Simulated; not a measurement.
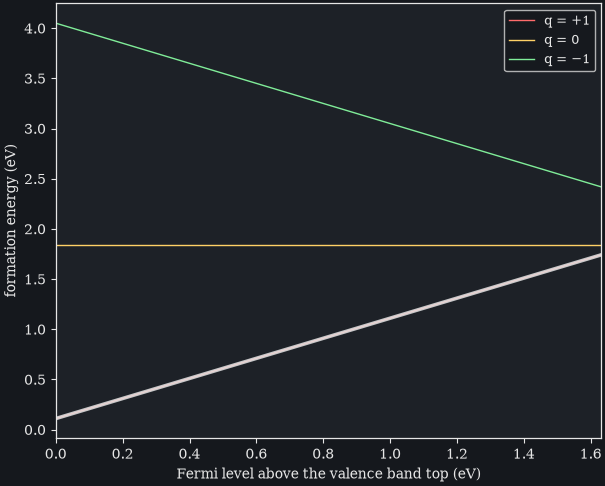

Formation energy of each charge state against the Fermi level for substitution (removed Al, added Si) in AlP. The thick line follows the lowest charge state; the axis spans the host's computed gap.

Of the charges run, +1 is the lowest at every Fermi level in the gap, so no transition level between them lies inside it. Of the charges run, the lowest is +1 at the valence band top, +1 at mid-gap and +1 at the conduction band bottom, 1.63 eV higher. With the Fermi level at mid-gap the formation energy is 0.9 eV against the elements' standard states.

Method: charge states of a point defect in a periodic supercell, each relaxed, energies over the elements' standard states with the Fermi level at the host's valence band top, point-charge and potential alignment terms added, no band filling term, levels over that top; plane waves with PAW datasets; energies extrapolated to zero smearing. Level: PBE, allowed.

host atoms in supercell 32; wave cutoff 420 eV; k mesh 3×3×3; occupations Gaussian; smearing width 0.01 eV; k shift (0, 0, 0) (mesh steps); start displacement 0 Å; defect kind substitution; removed element Al; added element Si; defect place (0, 0, 0) (fraction of the host cell vector); host gap 1.632 eV; static dielectric xx yy zz (10.38, 10.38, 10.38).

Cell as given: a = 3.894 Å, b = 3.894 Å, c = 3.894 Å, α = 60.00°, β = 60.00°, γ = 60.00°; 2 atoms.

Note: charged cell in a neutralising background; coarse k mesh; fractional moment from partly filled bands; narrow smearing for a metal; odd k mesh can miss points on the zone edge; potential alignment in doubt; small supercell; starting moments lost; symmetry that the supercell leaves at the site kept.

Wall-clock times with 32 atoms in the input: PBE single point, 11 s; PBE relaxation (3 runs), 24 s to 1.8 min each. They ran on 4 threads of Arm Neoverse V1. Launch command: `dft run input.yaml --threads 4 --pin off --max-ram 8192MiB --backend cpu --events-out ev --progress --plain --runs-dir out`. The times give a sense of scale, and aren't a controlled comparison. The machines were shared, and the program was a development build.
